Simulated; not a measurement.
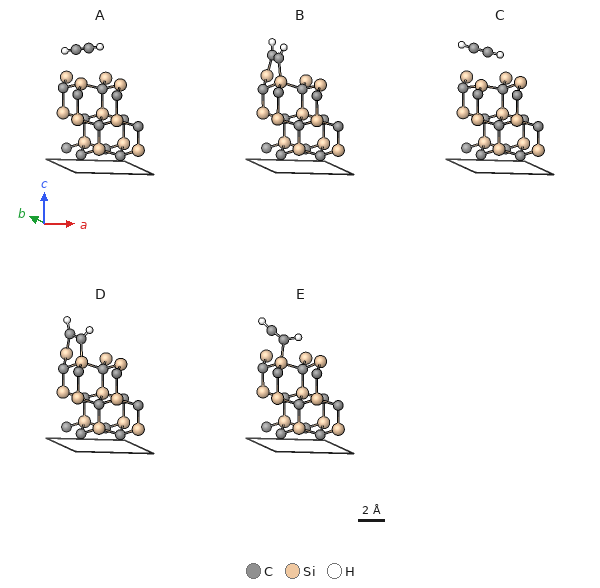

5 geometries from one constrained relaxation of a slab of composition Si₆HC₇ (cut from the F-43m phase), in shuffled order. A ball-and-stick model of the cell of the calculation, outlined in the plane, without the vacuum (origin shifted), seen slightly off an axis.

Case: 1 C2H2 a cell, tilted, over a bridge C-Si site. The slab is the (1 1 1) face of SiC with C2H2 on it. 12 atoms are held fixed.

All numbers below come from an electronic-structure code, DFT PBE+D3(BJ), scalar-relativistic, plane waves, PAW. Set-up: plane-wave cutoff 420 eV; k-point mesh 3 × 3 × 1; occupations gaussian; smearing width 0.05 eV; no spin polarisation; dipole correction; atoms relaxed in a fixed cell; force threshold 0.04 eV/Å; at most 100 steps.

### Put them in the order of the run, from the start to the converged end.

A, C, E, D, B. They are steps 0, 4, 8, 13, 20, at +4.161 eV per cell of the calculation, +3.732 eV per cell of the calculation, +3.049 eV per cell of the calculation, +0.488 eV per cell of the calculation relative to the last. The largest move is that of an H atom, 1.27 Å within the plane. By element the largest moves are H 1.27 Å, C 1.12 Å, Si 0.20 Å. The cell stays as it was. Among the contacts that change: C–Si 2.936 → 1.909 Å, C–Si 2.852 → 1.909 Å, C–C 1.205 → 1.361 Å, C–Si 1.967 → 2.097 Å. New near contacts form: C–Si (2.85 → 1.91 Å), C–Si (2.94 → 1.91 Å). Bond angles that change, for instance: C–C–H 180.0° → 120.2°, Si–C–Si 106.3° → 93.3°, Si–C–Si 112.5° → 101.5°. Over 20 geometry steps the energy falls by 4.161 eV per cell of the calculation. Largest force component left free by the constraints: 0.78 eV/Å at the start, 0.013 eV/Å at the end.

Limits of the set-up: the periodic images lie only 6.1 Å apart, so the values are limited by the cell's size.

The PBE+D3(BJ) relaxation behind this (28 atoms in its input) took 11 min of wall time on 2 threads of Arm Neoverse V1, with a peak memory of 1.2 GiB. The command was `dft run input.yaml --threads 2 --pin off --max-ram 5120MiB --backend cpu --events-out ev --progress --plain --runs-dir out`. The host was shared, and the program was a development build.
